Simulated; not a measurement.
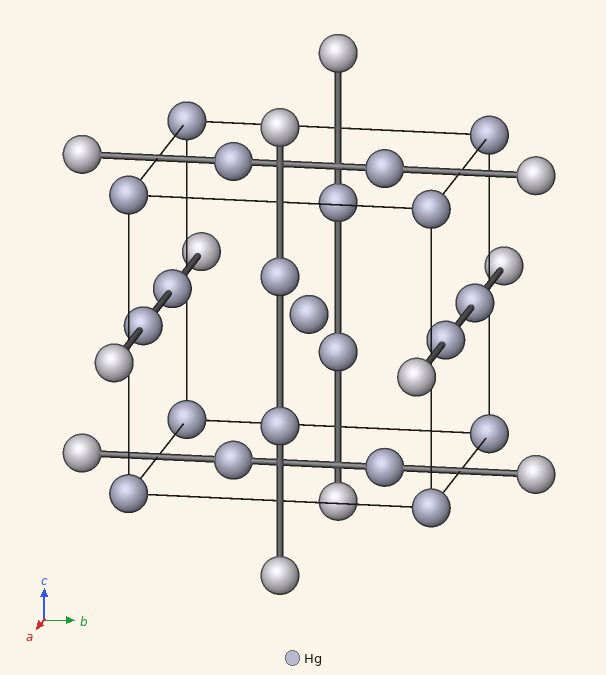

Drawn in the ball-and-stick manner and seen slightly off an axis. The parallelepiped is the conventional unit cell. The first bonded neighbours in the surrounding cells are also shown, in fainter colours.

Hg, β-tungsten (A15) type, space group Pm-3n (No. 223), a = 5.855 Å, b = 5.855 Å, c = 5.855 Å, α = 90.00°, β = 90.00°, γ = 90.00°. Its origin is a structure listed in the Materials Project. Earlier steps of the study, as a rule a relaxation of our own, may have changed the cell and positions, so they can lie some per cent off the listed ones. The program was used for an electronic-structure calculation on it.

This one geometry was computed with an electronic-structure code (DFT, plane waves, PAW) at three levels of theory: r2SCAN, PBE and PBE with spin-orbit coupling.

**Which level gives the highest pressure at this volume, and what does that say about its equilibrium volume?**

Highest: PBE (2.9 GPa), which points to the largest equilibrium volume. Lowest, with the smallest volume: r2SCAN (1.8 GPa) and PBE with spin-orbit coupling (1.3 GPa). Levels within 0.5 GPa of each other can't be told apart.

**How does the band gap change with the level of theory?**

All levels give a metal.

**Collect the results in a table.**

| level | cutoff (eV) | k-mesh of the run's cell | gap (eV) | pressure (GPa) |
| --- | --- | --- | --- | --- |
| r2SCAN | 500 | 4×4×4 | metal | 1.8 |
| PBE | 420 | 4×4×4 | metal | 2.9 |
| PBE with spin-orbit coupling | 420 | 4×4×4 | metal | 1.3 |

Gaps are taken on the k-mesh, the band path or extra points of each run.

Run times: 3 timed runs behind this (inputs of 8 atoms) took 9.8 to 47 s of wall time each, on 4 threads of Arm Neoverse V1. Of these: r2SCAN single point, 9.8 s; PBE band structure, 11 s. Launch command: `dft run input.yaml --threads 4 --pin off --max-ram 5529MiB --backend cpu --events-out ev --progress --plain --runs-dir out`. This isn't a like-for-like benchmark. The hosts were shared, and the program was a development build.
